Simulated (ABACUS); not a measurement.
## A series of single points on Sr$_{3}$SnO

System: Sr$_{3}$SnO (5 atoms in the cell).
Method: Kohn-Sham DFT of a periodic cell, PBE, PseudoDojo NC SR 0.4.1 PBE standard, no spin polarisation (ABACUS 3.10.1).

The 7 runs differ only in the geometry, by an even scaling of the cell at fixed fractional positions. The structure derives from an entry of the Crystallography Open Database.

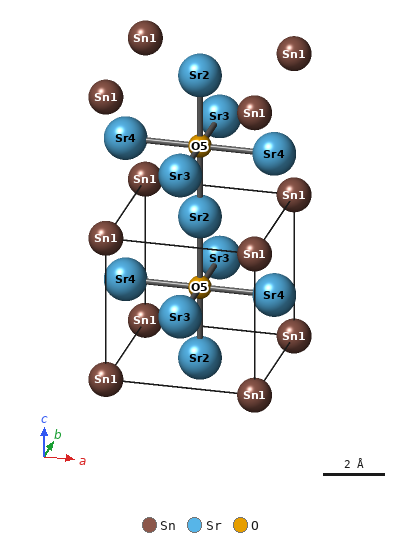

Figure 1. The structure of run 4 (ball-and-stick view of the cell of the calculation, repeated 1 × 1 × 2, seen at an oblique angle; atoms are numbered from 1 in the order of the input).

### Input file of run 4
```
INPUT_PARAMETERS
suffix              Sr3SnO
calculation         scf
basis_type          pw
pseudo_dir          ./
symmetry            1
dft_functional      pbe
ecutwfc             84
pseudo_rcut         10
nspin               1
nbands              30
ks_solver           dav
smearing_method     fd
smearing_sigma      0.00367493
scf_thr             1e-08
scf_nmax            100
mixing_type         broyden
mixing_beta         0.7
cal_force           1
cal_stress          1
kpar                4
```

### File STRU of run 4
```
ATOMIC_SPECIES
Sn 118.7100 Sn.upf
Sr 87.6200 Sr.upf
O 15.9990 O.upf

LATTICE_CONSTANT
1.8897261246

LATTICE_VECTORS
5.1200000000 0.0000000000 0.0000000000
0.0000000000 5.1200000000 0.0000000000
0.0000000000 0.0000000000 5.1200000000

ATOMIC_POSITIONS
Direct

Sn
0.0
1
0.0000000000 0.0000000000 0.0000000000 1 1 1

Sr
0.0
3
0.5000000000 0.5000000000 0.0000000000 1 1 1
0.5000000000 0.0000000000 0.5000000000 1 1 1
0.0000000000 0.5000000000 0.5000000000 1 1 1

O
0.0
1
0.5000000000 0.5000000000 0.5000000000 1 1 1
```

### File KPT of run 4
```
K_POINTS
0
Gamma
5 5 5 0 0 0
```

Command:
```bash
OMP_NUM_THREADS=1 mpirun -np 4 abacus > log
```

Run 2 differs from it as follows:
```diff
-5.1200000000 0.0000000000 0.0000000000
-0.0000000000 5.1200000000 0.0000000000
-0.0000000000 0.0000000000 5.1200000000
+5.0508023282 0.0000000000 0.0000000000
+0.0000000000 5.0508023282 0.0000000000
+0.0000000000 0.0000000000 5.0508023282
```

### Results, with one run withheld

| run | volume per atom (Å³) | free energy per atom, from the lowest run given (meV) | pressure (GPa) |
| --- | --- | --- | --- |
| 1 | 25.233 | 33.86 | 4.91 |
| 2 | 25.770 | ? | ? |
| 3 | 26.307 | 9.47 | 2.44 |
| 4 | 26.844 | 3.06 | 1.38 |
| 5 | 27.380 | 0.02 | 0.43 |
| 6 | 27.917 | 0.00 | −0.42 |
| 7 | 28.454 | 2.71 | −1.20 |

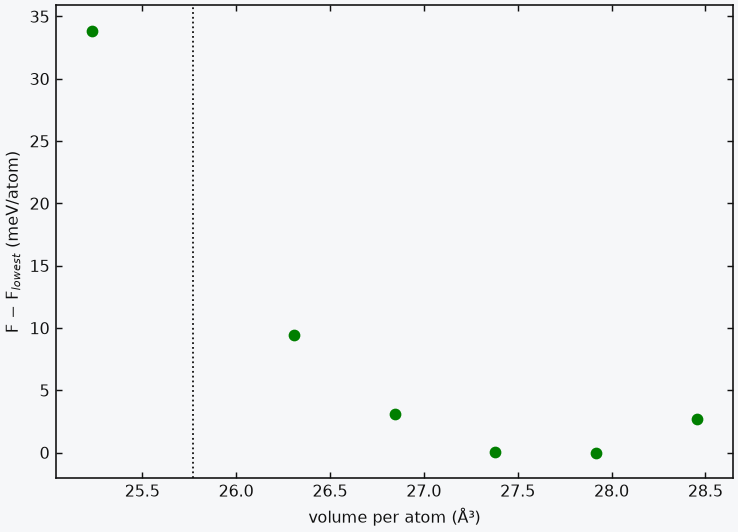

Figure 2. Free energy per atom of the runs given; the dotted line marks run 2.

Estimate the energy of run 2 from the others.

A cubic polynomial in V^(−2/3) (the Birch–Murnaghan form), fitted to the 6 runs given, misses them by under 0.01 meV per atom. With x = V^(−2/3) − 0.11115 Å⁻², it reads F = 1.9465 + 2572.6 x + 7.2189e+05 x² + 9.1632e+05 x³ (meV per atom). At run 2 it gives 19.60 meV per atom, and the run itself gives 19.59. The slope of the fit gives a pressure −dF/dV of 3.62 GPa there, and the run prints 3.61 GPa. The fit has its minimum at 27.650 Å³ per atom, where V d²F/dV² gives 44.2 GPa: the bulk modulus at this level, since symmetry fixes the shape and the positions.

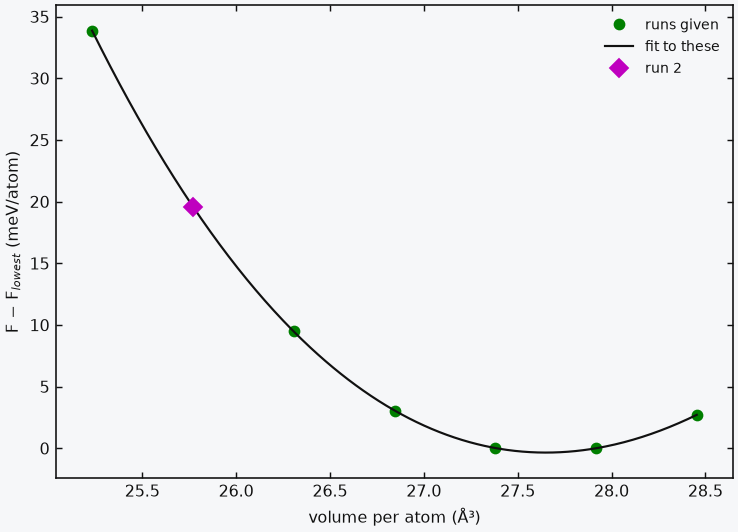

Figure 3. The fit and the withheld run.

### Some lines of the output (run 2)
```
[...]
                             Volume (A^3) = 128.849
 E_Fermi        0.7451987705         10.1389494213
 E_Fermi        0.7347769455         9.9971532184
 E_Fermi        0.7443487819         10.1273847328
 E_Fermi        0.7402341302         10.0714020252
 E_Fermi        0.7409228366         10.0807723559
 E_Fermi        0.7412498521         10.0852216306
 E_Fermi        0.7412941801         10.0858247439
 E_KS(sigma->0) -396.4794498230      -5394.3796574985
 E_Fermi        0.7413006124         10.0859122595
 final etot is -5394.3809765 eV
 EFERMI = 10.08591226 eV
 TOTAL-PRESSURE: 36.077632 KBAR
 !FINAL_ETOT_IS -5394.3809764804436782 eV
```

Cost: 7 timed runs behind this (PBE equation of state; inputs of 5 atoms) took 16 to 18 s of wall time each (median 16 s), on 4 MPI ranks of Intel Xeon Platinum 8488C (Sapphire Rapids). The hosts were shared, so the times are rough.
